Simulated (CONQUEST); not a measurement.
Molecular dynamics, with input and output: WO3 (part 1 of 2)

WO3 (P1, 4 atoms in the cell), computed with Kohn-Sham DFT of a periodic cell, LDA, PseudoDojo NC LDA, spin-polarised (CONQUEST 1.3).

The structure derives from a Materials Project entry. It belongs to a series of runs on one base structure; here: atoms moved at random by about 0.05 A.

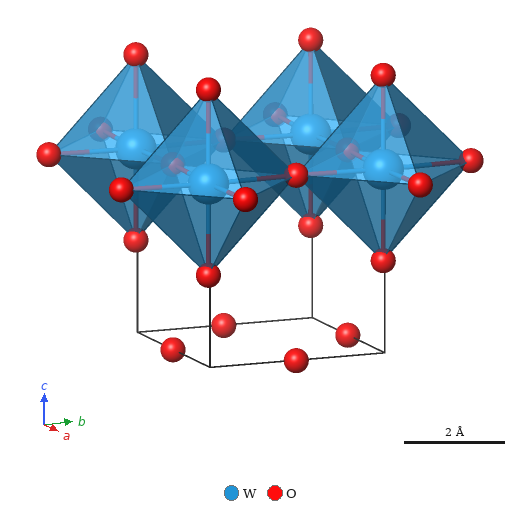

Fig. 1: The input geometry (polyhedral view of the cell of the calculation, seen slightly off an axis; polyhedra are completed across the faces of the cell).

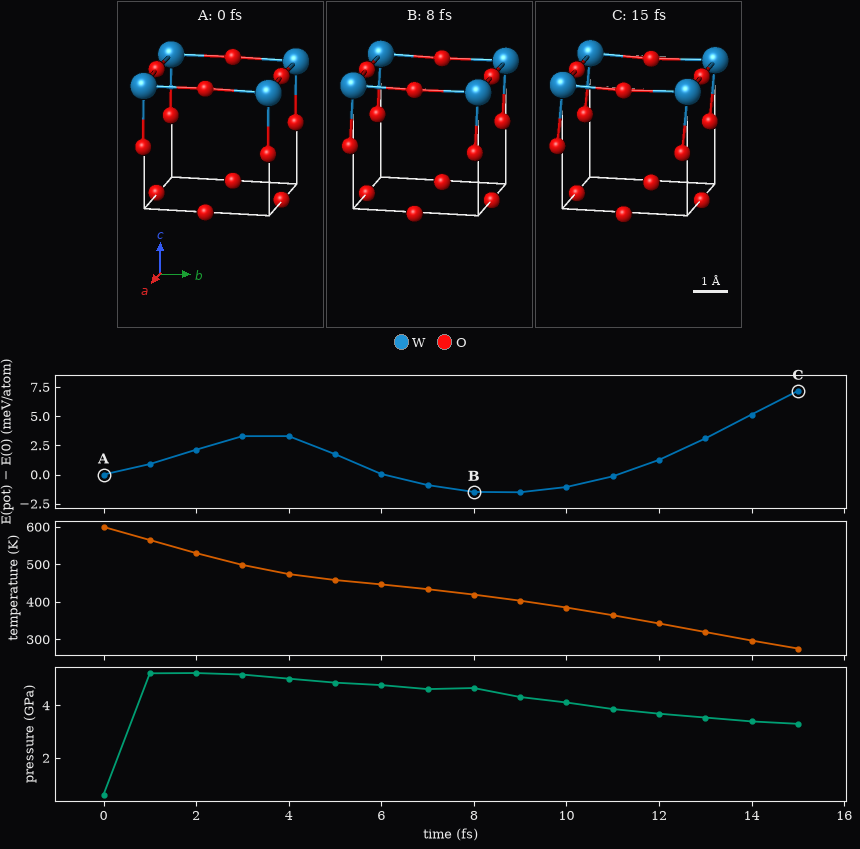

Fig. 2: Frames of the molecular dynamics (ball-and-stick, simulation cell, seen slightly off an axis) above the curves, on which the letters mark them. The trajectory kept here has 16 frames over 15 fs. The temperature starts at 600 K, ranges from 276 to 600 K and averages 351 K over the second half. The potential energy ends 7.2 meV/atom above its first value. The conserved quantity stays within 1.7 meV/atom. With the common drift removed, the root-mean-square displacement is 0.09 Å.

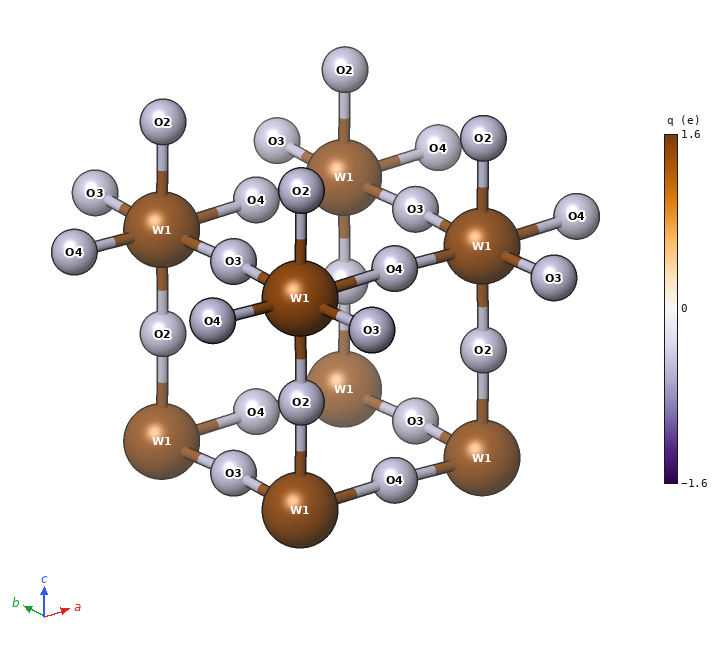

Fig. 3: Mulliken charges, as the colour of each atom (ball-and-stick view of the cell of the calculation, seen at an oblique angle; bonded neighbours outside the cell are drawn too; atoms are numbered from 1 in the order of the input). By element: W +1.52 and O −0.51 e.

The input that produced these results follows, with the program's output.

### The input
```
IO.Title WO3
IO.Coordinates coords.dat
IO.FractionalAtomicCoords T
IO.Iprint 2
IO.Iprint_init 1
General.NumberOfSpecies 2
General.PseudopotentialType hamann
AtomMove.TypeOfRun md
Grid.GridCutoff 150
DM.SolutionMethod diagon
Diag.MPMesh T
Diag.GammaCentred T
Diag.MPMeshX 4
Diag.MPMeshY 4
Diag.MPMeshZ 4
Diag.kT 0.00367493
minE.SCTolerance 1e-5
Diag.SmearingType 1
Diag.MPOrder 2
SC.MaxIters 100
IO.AtomChargeOutput T
Spin.SpinPolarised T
Spin.FixSpin F
SC.LinearMixingFactor 0.3
SC.MaxPulay 8
AtomMove.NumSteps 15
AtomMove.WriteExtXYZ T
AtomMove.OutputFreq 1
AtomMove.WriteXSF F
AtomMove.IonTemperature 600
AtomMove.Timestep 1
MD.Ensemble nvt
General.RNGSeed 504
MD.Thermostat nhc
MD.tauT 100
%block ChemicalSpeciesLabel
1 183.850 W
2 16.000 O
%endblock
%block W
Atom.SpinNeUp 7.2550
Atom.SpinNeDn 6.7450
%endblock
%block O
Atom.SpinNeUp 3.0000
Atom.SpinNeDn 3.0000
%endblock
```

Command:
```bash
Conquest
```

### Output
```
Simulation cell dimensions:     7.1927 a0 x     7.1927 a0 x     7.1927 a0

      Atomic coordinates (a0)
         Atom         X         Y         Z  Species
            1    7.1539    7.1466    7.1167        1
            2    0.0019    7.1274    3.5802        2
            3    0.0518    3.5277    7.1866        2
            4    3.6860    7.1248    0.0230        2

         Monkhorst-Pack mesh:   4 x   4 x   4 gamma-centred
        This calculation includes non-local pseudopotentials,
         with a maximum core radius of      7.87260436

    Job title: WO3
    Job to be run: NVT MD run for    15 steps
      Initial ion temperature:   600.000K

    Ground state search:
      Support functions represented with PAO basis
      1:1 PAO to SF mapping
      Spin-polarised electrons; population difference free
      Solving for the K matrix using diagonalisation
      Using order  2 Methfessel-Paxton smearing

    Integration grid size:     40 x   40 x   40

    Integration grid spacing:  0.180 a0 x 0.180 a0 x 0.180 a0

    Number of species:  2
    --------------------------------------------------------
    |   #  mass (au)  Charge (e)  SF Rad (a0)  NSF  Label  |
    --------------------------------------------------------
    |   1    183.850      14.000        8.092   10  W      |
    |   2     16.000       6.000        5.215    4  O      |
    --------------------------------------------------------
          SCF tolerance:                 0.00001000
          SCF iterations:               100

    LibXC version:  6. 2. 2
    Using the LDA functional Slater exchange
    Using the LDA functional Perdew & Wang

           radial cut-off to be used is taken to be max PAO cut-off radius for this species:    7.872604

           greatest ang. mom. for making density from PAOs:  2

           radial cut-off to be used is taken to be max PAO cut-off radius for this species:    4.856058

           greatest ang. mom. for making density from PAOs:  1
    Minimum blocs/proc is     1000. Maximum blocs/proc is     1000
    set_atom_dens: In set_atomic_density, electrons (spin=1):      16.255000000000
    set_atom_dens: In set_atomic_density, electrons (spin=2):      15.745000000000
 matrix_size & matrix_size_padH =           22          22

    Screened ion int: energy:     -92.563226843186 Ha

    md_run: starting MD run with     15 steps
    init_md: MD ensemble is nvt
    init_vel: initial kinetic energy is     600.000 K
    init_thermo: starting
    init_nhc: Parameters:
       Number of NHC thermostats n_nhc =          5
       NHC velocity drag factor t_drag =      1.00000000
       Multiple time step order  n_mts =          1
       Yoshida-Suzuki order      n_ys  =          1
      YS time steps:          1.00
      ion  NHC masses:    5.775487    0.481291    0.481291    0.481291    0.481291
    init_thermo: Thermostat type: nhc
    init_thermo: Extended system: T
    init_thermo:Target temperature        T_ext =     600.00
    init_thermo:Coupling time period      tau_T =     100.00
    init_baro:Barostat type:   none
    init_baro:Extended system: T
      PulayMixSC: Starting Pulay mixing, A_up =  0.300 A_dn =  0.300
      PulayMixSC: Spin populations are to be relaxed.
          Harris-Foulkes Energy            :      -125.596001434426000 Ha
          Free Energy (E-TS)               :      -125.595959561662738 Ha
      PulayMixSC: Pulay iteration     1 residual:              0.13043E-01
          Harris-Foulkes Energy            :      -125.313045189807340 Ha
          Free Energy (E-TS)               :      -125.313149296151934 Ha
      PulayMixSC: Pulay iteration     2 residual:              0.16356E-02
          Harris-Foulkes Energy            :      -125.312788267690792 Ha
          Free Energy (E-TS)               :      -125.312875797506152 Ha
      PulayMixSC: Pulay iteration     3 residual:              0.11759E-02
          Harris-Foulkes Energy            :      -125.313670037292326 Ha
          Free Energy (E-TS)               :      -125.313741138305261 Ha
      PulayMixSC: Pulay iteration     4 residual:              0.12543E-02
          Harris-Foulkes Energy            :      -125.312713069890791 Ha
          Free Energy (E-TS)               :      -125.312802101958667 Ha
      PulayMixSC: Pulay iteration     5 residual:              0.54917E-03
          Harris-Foulkes Energy            :      -125.312543072815174 Ha
          Free Energy (E-TS)               :      -125.312596741234742 Ha
      PulayMixSC: Pulay iteration     6 residual:              0.28968E-03
          Harris-Foulkes Energy            :      -125.312550915647648 Ha
          Free Energy (E-TS)               :      -125.312600856270436 Ha
      PulayMixSC: Pulay iteration     7 residual:              0.27751E-03
          Harris-Foulkes Energy            :      -125.312567449739362 Ha
          Free Energy (E-TS)               :      -125.312603665029599 Ha
      PulayMixSC: Pulay iteration     8 residual:              0.23588E-03
          Harris-Foulkes Energy            :      -125.312488906612543 Ha
          Free Energy (E-TS)               :      -125.312571580818158 Ha
      PulayMixSC: Pulay iteration     9 residual:              0.50004E-04
          Harris-Foulkes Energy            :      -125.312486356748920 Ha
          Free Energy (E-TS)               :      -125.312571565935428 Ha
      PulayMixSC: Pulay iteration    10 residual:              0.49543E-04
          Harris-Foulkes Energy            :      -125.312487605051359 Ha
          Free Energy (E-TS)               :      -125.312572514514642 Ha
[... 86 further cycles ...]
      PulayMixSC: Pulay iteration     2 residual:              0.12417E-03
          Harris-Foulkes Energy            :      -125.311726657269986 Ha
          Free Energy (E-TS)               :      -125.311871987075364 Ha
      PulayMixSC: Pulay iteration     3 residual:              0.41159E-04
          Harris-Foulkes Energy            :      -125.311727412745910 Ha
          Free Energy (E-TS)               :      -125.311871320603686 Ha
      PulayMixSC: Pulay iteration     4 residual:              0.19527E-04
          Harris-Foulkes Energy            :      -125.311727158641986 Ha
          Free Energy (E-TS)               :      -125.311870826919076 Ha
      PulayMixSC: Pulay iteration     5 residual:              0.68300E-05
      PulayMixSC: Reached SCF tolerance of  0.68300E-05 after      5 iterations
      | Number of electrons (u/d)=        15.999202       16.000814
      | GS Energy with kT -> 0   =      -125.311834909849807 Ha
      | Free Energy as E-TS      =      -125.311870826919076 Ha
      |* Harris-Foulkes energy   =      -125.311727158641986 Ha
      |* DFT total energy        =      -125.311727007214643 Ha

      force: Maximum force :        0.01948570(Ha/a0) on atom         4 in x direction
      force: Force Residual:        0.01763725 Ha/a0
      force: Total stress:         -3.75654168    -4.45309443    -1.07141020 GPa
      force: Average pressure:      3.09368211 GPa

      get_E_and_F: Change in energy during last step of electronic optimisation:  0.25410E-06
    integrate_pt: second call

    MD step:     14 KE:         0.00571667 Ha IntEnergy:        -125.31172716 Ha TotalEnergy:        -125.30601049 Ha
    Ionic temperature       :    300.86803655 K
    Maximum force:               0.01948570 Ha/a0
    Force Residual:              0.01763725 Ha/a0
    Energy change:               0.00030220 Ha
    Conserved quantity H'   :   -125.29861310 Ha
    Components of conserved quantity
    Kinetic energy          :      0.00571667 Ha
    Potential energy        :   -125.31172716 Ha
    Nose-Hoover energy      :      0.00755462 Ha

      Simulation cell dimensions:     7.1927 a0 x     7.1927 a0 x     7.1927 a0

      Atomic coordinates (a0)
         Atom         X         Y         Z  Species
            1    7.1814    7.1707    7.1422        1
            2    7.1072    6.8520    3.5613        2
            3    7.1840    3.4847    7.0233        2
            4    3.5170    7.1666    7.1050        2
    get_T_and_KE: KE:     0.005644 Ha
    get_T_and_KE: T:    297.044660 K
    get_P_and_stress:  P:     3.391179 GPa
    get_P_and_stress: PV:     0.000000 Ha
    write_md_data: starting

    md_run: iteration    15
    integrate_pt: first call
    update_pos_and_box: starting

    Screened ion int: energy:     -92.589313126472 Ha
```
